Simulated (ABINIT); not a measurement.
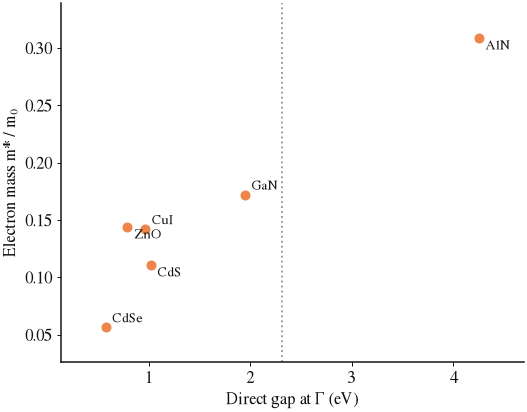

Electron mass at the conduction-band bottom at Γ (harmonic mean of the principal masses, from density-functional perturbation theory in ABINIT) against the direct gap on the same cell, functional and potentials, for wurtzite compounds. No spin polarisation, no spin-orbit coupling; potentials: PseudoDojo NC SR LDA v0.4 stringent, PseudoDojo NC SR LDA v0.4.1 standard and PseudoDojo NC SR PBEsol v0.4.1 standard.

```csv
compound,functional,a (Å),gap at Γ (eV),m*/m0
CdSe,PBEsol,4.300,0.575,0.056
ZnO,LDA,3.249,0.790,0.144
CuI,PBEsol,4.310,0.966,0.142
CdS,LDA,4.077,1.021,0.111
GaN,PBEsol,3.180,1.948,0.172
AlN,LDA,3.113,4.256,0.309
```

> MgTe (LDA, a = 4.520 Å) has a gap of 2.309 eV (dotted line). Estimate its electron mass.

The two-band k·p rule m0/m* = 1 + Ep/Eg turns each pair into an energy Ep: CdSe 9.6, ZnO 4.7, CuI 5.8, CdS 8.2, GaN 9.4 and AlN 9.5 eV, with a median of 8.8 eV. Ep varies from compound to compound, so the gap fixes the mass only roughly. With the median, m*/m0 = 1/(1 + 8.8/2.309) = 0.208. The run gives 0.162 (Ep = 12.0 eV), so the estimate is 29 % high.

This Ep is only what the two-band rule gives at this level of theory; tabulated Kane energies are larger. An understated gap makes such a mass too light. Spin-orbit coupling is left out, which matters for I, Te and Se. ZnO: the cell was built from a pattern and not relaxed, so its bond lengths can be off. The usual form of CuI is zincblende.

Run times: 14 timed runs behind this (inputs of 4 atoms) took 23 s to 21 min of wall time each (median 3.2 min), on 1 to 4 threads or MPI ranks of various AMD EPYC, Arm Neoverse and Intel Xeon processors. Among them: LDA single point (4 runs), 28 s to 3.1 min each on one thread; PBEsol single point (3 runs), 36 s to 5.9 min each on 1 to 4 threads or MPI ranks. This isn't a like-for-like benchmark. The hosts were shared with other jobs, which can slow a run.
